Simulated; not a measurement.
System: TiPbO₃, space group P4mm (No. 99).

Input file:
```
crystal:
  lattice:
    - [3.8545930212, 0.0, 0.0]
    - [0.0, 3.8545930212, 0.0]
    - [0.0, 0.0, 4.2881900345]
  atoms:
    - { symbol: Ti, position: [0.5, 0.5, 0.5301609786] }
    - { symbol: Pb, position: [0.0, 0.0, -0.0106090175] }
    - { symbol: O, position: [0.5, 0.5, 0.1199080075] }
    - { symbol: O, position: [0.5, 0.0, 0.6208700157] }
    - { symbol: O, position: [0.0, 0.5, 0.6208700157] }
kpoints:
  mp_grid: { grid: [6, 6, 6] }
hamiltonian:
  xc: pbesol
scf:
  occupations: { method: fixed }
phonons:
  method: dfpt
  dielectric: true
  qpoints: [[0, 0, 0]]
  rigid_motions: translations
```

Run as:
```bash
dft run input.yaml --threads 4 --pin off --max-ram 7372MiB --backend cpu --events-out ev --progress --plain --runs-dir out
```

How it was computed, with an electronic-structure code: perturbation theory at the zone centre of a relaxed insulator, optical modes (intensities summed over a level), dielectric tensors and Born charges, a negative frequency is imaginary, spin-unpolarised plane waves. Level: PBEsol, no spin-orbit coupling.

periodic directions 3; potentials PAW; wave cutoff 420 eV; k mesh 6×6×6.

Predict the infrared spectrum of the zone-centre phonons.

The strongest infrared line is at 217.8 cm⁻¹, followed by 500.1 (34 % of it), 682.5 (31 % of it) and 94.6 (21 % of it).

```tsv
frequency (cm⁻¹)	degeneracy	infrared ((debye/Å)²/amu)
94.6	2	18.9
157.4	1	6.59
217.8	2	90
273.4	2	0.871
275.2	1	0
368.8	1	17.4
500.1	2	31
682.5	1	28.2
```

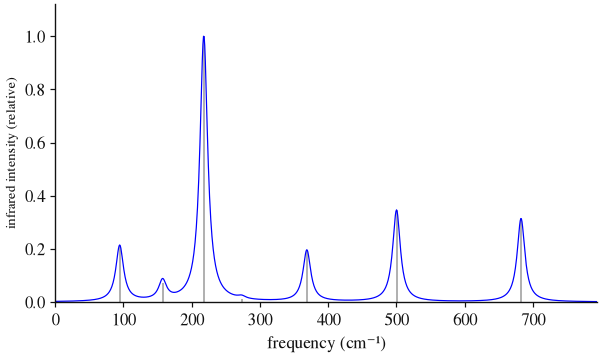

Lines are broadened by Lorentzians of 14 cm⁻¹ full width; the spectrum is scaled to its strongest line. These are zero-field (TO) frequencies; inactive modes don't show.

Caveats: response not fully shown to be converged on the k mesh.

The PBEsol phonon run behind this took 2.5 min of wall time on 4 threads of Arm Neoverse N1, with a peak memory of 1.1 GiB. The host was shared, and the program was a development build.
